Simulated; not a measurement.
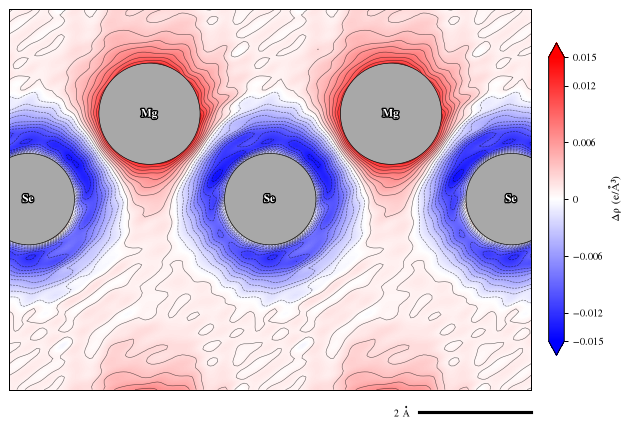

MgSe. Difference of the valence pseudo-densities of two functionals at the same geometry, on the (101̄) plane of the calculation cell: LDA less r2SCAN.

Both computed with an electronic-structure code (plane waves, PAW), on the same k-point mesh. Grey discs cover the atomic cores.

**Where does the change of functional move the electrons?**

Against r2SCAN, LDA gives less density around Se (−0.011 e/Å³ on average at 1.0 Å from the nucleus), more density around Mg (+0.007 e/Å³ on average at 1.0 Å from the nucleus) and a change of −0.007 e/Å³ at the midpoint of Mg–Se.

Cost: of two timed runs behind this (inputs of 2 atoms), the shorter needed 1.7 s of wall time and the longer 5.2 s, on 2 threads of Intel Xeon at 2.7 GHz. The hosts were shared, and the program was a development build.
